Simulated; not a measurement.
# Two runs on MgO

System: MgO (P4mm, 8 atoms in the cell).
Method of run A: DFT PBE, scalar-relativistic, plane waves, PAW, no spin polarisation.

The structure derives from an entry of the Crystallography Open Database. Text and figures count atoms from 1; the logs count them from 0 in places.

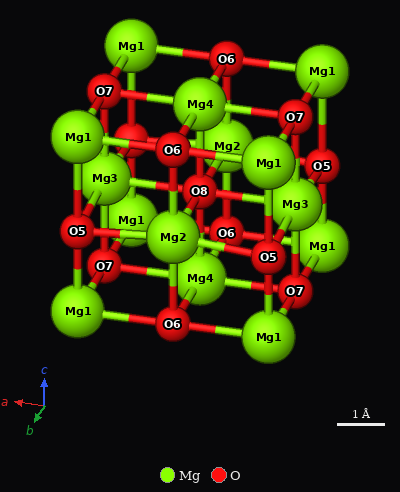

Figure 1. The structure (ball-and-stick view of the cell of the calculation, set on other vectors, seen at an oblique angle; atoms are numbered from 1 in the order of the input). Near neighbours in the crystal (not all of them lie inside the picture): Mg has 6 O at 1.95 to 2.30 Å; O has 6 Mg at 1.95 to 2.30 Å.

**Input file, run A**
```yaml
crystal:
  lattice:
    - [4.2538458108, 0.0, 0.0]
    - [0.0, -4.2538458108, 0.0]
    - [0.0, 0.0, -4.2538458108]
  atoms:
    - { symbol: Mg, position: [0.0, 0.0, 0.0] }
    - { symbol: Mg, position: [0.5, 0.5, 0.0] }
    - { symbol: Mg, position: [0.5, 0.0, 0.5] }
    - { symbol: Mg, position: [0.0, 0.5, 0.5] }
    - { symbol: O, position: [0.4588607562, 0.0, 0.0] }
    - { symbol: O, position: [0.0, 0.5, 0.0] }
    - { symbol: O, position: [0.0, 0.0, 0.5] }
    - { symbol: O, position: [0.5, 0.5, 0.5] }
basis:
  ecutwfc: 420
kpoints:
  mp_grid: { grid: [6, 6, 6] }
hamiltonian:
  xc: pbe
scf:
  occupations: { method: gaussian, width: 0.05 }
output:
  forces: true
  stress: true
  eigenvalues: true
```

Launched with:
```bash
dft run input.yaml --threads 1 --pin off --max-ram 2560MiB --backend cpu --events-out ev --progress --plain --runs-dir out
```

Hardware: 1 thread of Arm Neoverse N1, 24 GiB of memory available, shared host.

**Output, shortened to warnings, some set-up lines, iterations and results (run A)**
```
Basis set: ecut = 420 eV, 1503 PW (Γ), exchange–correlation on 60×60×60 points (8 copies of the dense FFT grid, shifted against one another)
Symmetry: 8 space group operations
k-points: 40 of 216 (time reversal used)
Initial density: superposition of atomic densities (neutral atoms: chi_scale 0, normalization atom), corrected by the library's trained network
[...]
SCF iter   1: F=—  HF=-9976.396406 eV  |F-HF|=—  |Δ(HF+E_count)|=         —  Δρ=6.08e-4  dr2=1.11e-4  ethr=1.77e-3  ⟨swp⟩=6.2  Hψ=6758  notcnv=0  defer=10
SCF iter   2: F=—  HF=-9976.396249 eV  |F-HF|=—  |Δ(HF+E_count)|=   1.57e-4  Δρ=3.34e-4  dr2=3.49e-5  ethr=1.73e-7  ⟨swp⟩=2.3  Hψ=3250  notcnv=0  defer=26
SCF iter   3: F=—  HF=-9976.395018 eV  |F-HF|=—  |Δ(HF+E_count)|=   1.23e-3  Δρ=1.42e-4  dr2=1.08e-5  ethr=5.45e-8  ⟨swp⟩=2.0  Hψ=2777  notcnv=0  defer=4
SCF iter   4: F=—  HF=-9976.395028 eV  |F-HF|=—  |Δ(HF+E_count)|=   1.07e-5  Δρ=2.62e-5  dr2=4.77e-7  ethr=1.69e-8  ⟨swp⟩=2.0  Hψ=1985  notcnv=0  defer=4
SCF iter   5: F=-9976.395028 eV  HF=-9976.395028 eV  |F-HF|=1.98e-7  |Δ(HF+E_count)|=   2.73e-8  Δρ=1.21e-5  dr2=5.62e-8  ethr=7.46e-10  ⟨swp⟩=2.0  Hψ=2046  notcnv=0  defer=4
SCF iter   6: F=-9976.395028 eV  HF=-9976.395028 eV  |F-HF|=1.34e-9  |Δ(HF+E_count)|=   2.08e-7  Δρ=2.37e-6  dr2=3.22e-9  ethr=8.78e-11  ⟨swp⟩=3.9  Hψ=5669  notcnv=0
SCF 1 converged in 6 iterations: F = -9976.395028 eV  dr2 = 3.22e-9
SCF converged after 6 iterations
Free energy (F): -9976.395028 eV
Harris-Foulkes:  -9976.395028 eV  (|F-HF|=1.34e-9)
Internal energy: -9976.395028 eV  (E = F + TS)
E sigma→0 (E₀):  -9976.395028 eV
Fermi energy:    9.987748 eV
--- Per-component energies (eV) ---
  E_band       = -1194.286340
  E_kinetic    = 1020.338544
  E_local      = -6492.885056  (includes V_loc(G=0)·N_el)
  E_nonlocal   = 571.104013
  E_hartree    = 2248.299665
  E_xc         = -420.168536
  E_vxc        = -538.370041  (∫ρ·V_xc dr)
  E_paw        = -1800.520736  (= ΣΔE_a)
  E_vpaw       = -251.083908  (= ΣTr[D̂ρ^β])
  E_aug_tail   = 0.009899  (compensation charges beyond the density's cutoff)
  E_ewald      = -5102.572821
  E_smearing   = -0.000000  (= −TS)
  E_closure    = -0.000000  (closes the sum)
  Σ components = -9976.395028   (vs F -9976.395028, Δ=0.00e0)
--- Forces (eV/Å), atoms counted from 1 ---
  atom   1  Mg    -0.55740880     0.00000000     0.00000000
  atom   2  Mg    -0.24853039     0.00000000     0.00000000
  atom   3  Mg    -0.24853039     0.00000000     0.00000000
  atom   4  Mg     0.04418167     0.00000000     0.00000000
  atom   5  O      1.93275912    -0.00000000     0.00000000
  atom   6  O     -0.50157589    -0.00000000     0.00000000
  atom   7  O     -0.50157589     0.00000000     0.00000000
  atom   8  O      0.08069530     0.00000000     0.00000000
  max |Σ_I F_I| component: 1.47e-5 eV/Å
--- Stress (GPa, compression-positive) ---
        2.288890      -0.000000       0.000000
       -0.000000       0.082709       0.000000
        0.000000       0.000000       0.082709
  P = ⅓ Tr σ = 0.8181 GPa (8.181 kbar)
```

The input of run B differs as follows (lines with − go, lines with + come):
```diff
+  mixing: { algorithm: broyden, beta: 0.05, ndim: 16 }
```

Predict how the results change.

Both reach the same energy, so the change doesn't alter the result. The SCF takes 9 iterations against 6.

**Output, shortened to warnings, some set-up lines, iterations and results (run B)**
```
Basis set: ecut = 420 eV, 1503 PW (Γ), exchange–correlation on 60×60×60 points (8 copies of the dense FFT grid, shifted against one another)
Symmetry: 8 space group operations
k-points: 40 of 216 (time reversal used)
Initial density: superposition of atomic densities (neutral atoms: chi_scale 0, normalization atom), corrected by the library's trained network
[...]
SCF iter   1: F=—  HF=-9976.395016 eV  |F-HF|=—  |Δ(HF+E_count)|=         —  Δρ=6.10e-4  dr2=1.12e-4  ethr=1.77e-3  ⟨swp⟩=6.2  Hψ=6758  notcnv=0  defer=10
SCF iter   2: F=—  HF=-9976.394475 eV  |F-HF|=—  |Δ(HF+E_count)|=   5.41e-4  Δρ=5.62e-4  dr2=8.54e-5  ethr=1.75e-7  ⟨swp⟩=2.3  Hψ=3248  notcnv=0  defer=26  κ⁻¹=1.0e0(r=1)
SCF iter   3: F=—  HF=-9976.394592 eV  |F-HF|=—  |Δ(HF+E_count)|=   1.17e-4  Δρ=4.90e-4  dr2=5.68e-5  ethr=1.33e-7  ⟨swp⟩=1.0  Hψ=1497  notcnv=0  defer=4  κ⁻¹=2.9e-1(r=2)
SCF iter   4: F=—  HF=-9976.394883 eV  |F-HF|=—  |Δ(HF+E_count)|=   2.90e-4  Δρ=2.97e-4  dr2=1.72e-5  ethr=8.87e-8  ⟨swp⟩=2.0  Hψ=1977  notcnv=0  defer=4  κ⁻¹=3.1e-4(r=3)
SCF iter   5: F=—  HF=-9976.395026 eV  |F-HF|=—  |Δ(HF+E_count)|=   1.43e-4  Δρ=8.18e-5  dr2=3.31e-6  ethr=2.68e-8  ⟨swp⟩=2.1  Hψ=2166  notcnv=0  defer=4  κ⁻¹=1.1e-5(r=4)
SCF iter   6: F=—  HF=-9976.395027 eV  |F-HF|=—  |Δ(HF+E_count)|=   9.49e-7  Δρ=8.68e-5  dr2=4.03e-6  ethr=5.17e-9  ⟨swp⟩=1.0  Hψ=1497  notcnv=0  defer=4  κ⁻¹=3.2e-6(r=5)
SCF iter   7: F=—  HF=-9976.395028 eV  |F-HF|=—  |Δ(HF+E_count)|=   9.54e-7  Δρ=3.88e-5  dr2=7.08e-7  ethr=5.17e-9  ⟨swp⟩=2.0  Hψ=1894  notcnv=0  defer=4  κ⁻¹=2.5e-6(r=6)
SCF iter   8: F=—  HF=-9976.395028 eV  |F-HF|=—  |Δ(HF+E_count)|=   5.35e-7  Δρ=1.83e-5  dr2=2.22e-7  ethr=1.11e-9  ⟨swp⟩=2.0  Hψ=2132  notcnv=0  defer=4  κ⁻¹=1.9e-6(r=7)
SCF iter   9: F=-9976.395028 eV  HF=-9976.395028 eV  |F-HF|=4.81e-8  |Δ(HF+E_count)|=   3.21e-8  Δρ=1.06e-5  dr2=6.54e-8  ethr=1.56e-10  ⟨swp⟩=5.9  Hψ=5457  notcnv=0
SCF 1 converged in 9 iterations: F = -9976.395028 eV  dr2 = 6.54e-8
SCF converged after 9 iterations
Stability not checked: this state was not tested for a lower state beside it, because the mixer in use, unlike msr1, does not test its closes by its own steps (another_mixer; see scf.mixing.algorithm and scf.lower_state_search)
Free energy (F): -9976.395028 eV
Harris-Foulkes:  -9976.395028 eV  (|F-HF|=4.81e-8)
Internal energy: -9976.395028 eV  (E = F + TS)
E sigma→0 (E₀):  -9976.395028 eV
Fermi energy:    9.987775 eV
--- Per-component energies (eV) ---
  E_band       = -1194.285968
  E_kinetic    = 1020.337228
  E_local      = -6492.882357  (includes V_loc(G=0)·N_el)
  E_nonlocal   = 571.103361
  E_hartree    = 2248.298106
  E_xc         = -420.168366
  E_vxc        = -538.369836  (∫ρ·V_xc dr)
  E_paw        = -1800.520078  (= ΣΔE_a)
  E_vpaw       = -251.083247  (= ΣTr[D̂ρ^β])
  E_aug_tail   = 0.009898  (compensation charges beyond the density's cutoff)
  E_ewald      = -5102.572821
  E_smearing   = -0.000000  (= −TS)
  E_closure    = -0.000000  (closes the sum)
  Σ components = -9976.395028   (vs F -9976.395028, Δ=0.00e0)
--- Forces (eV/Å), atoms counted from 1 ---
  atom   1  Mg    -0.55735305     0.00000000     0.00000000
  atom   2  Mg    -0.24850648     0.00000000     0.00000000
  atom   3  Mg    -0.24850648     0.00000000     0.00000000
  atom   4  Mg     0.04416282     0.00000000     0.00000000
  atom   5  O      1.93273491    -0.00000000     0.00000000
  atom   6  O     -0.50157615     0.00000000     0.00000000
  atom   7  O     -0.50157615     0.00000000     0.00000000
  atom   8  O      0.08069699     0.00000000     0.00000000
  max |Σ_I F_I| component: 7.64e-5 eV/Å
--- Stress (GPa, compression-positive) ---
        2.289140      -0.000000       0.000000
       -0.000000       0.082948       0.000000
        0.000000       0.000000       0.082948
  P = ⅓ Tr σ = 0.8183 GPa (8.183 kbar)
```

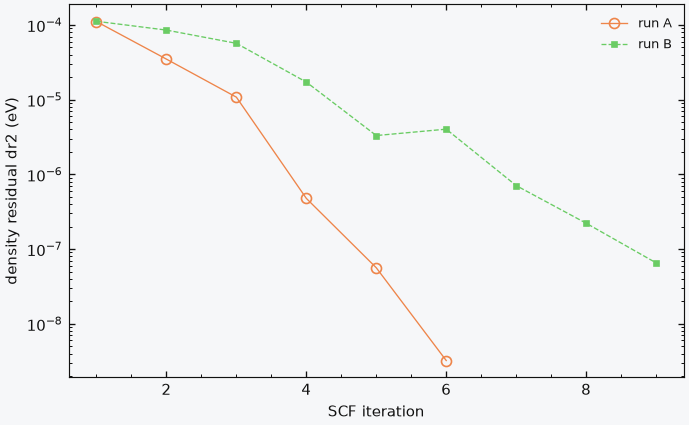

Figure 2. Convergence of the two runs: density residual dr2 against the SCF iteration. Run A takes 6 iterations in all, and run B takes 9.

**The two runs side by side**

| quantity | run A | run B |
| --- | --- | --- |
| outcome | converged | converged |
| free energy per atom (eV) | −1247.0494 | −1247.0494 |
| gap on the mesh (eV) | 4.41 | 4.41 |
| pressure (GPa) | 0.82 | 0.82 |
| largest force (eV/Å) | 1.933 | 1.933 |
| SCF iterations | 6 | 9 |
| irreducible k-points | 40 | 40 |
| plane waves at Γ | 1503 | 1503 |
| wall time (shared host) | 15 s | 17 s |
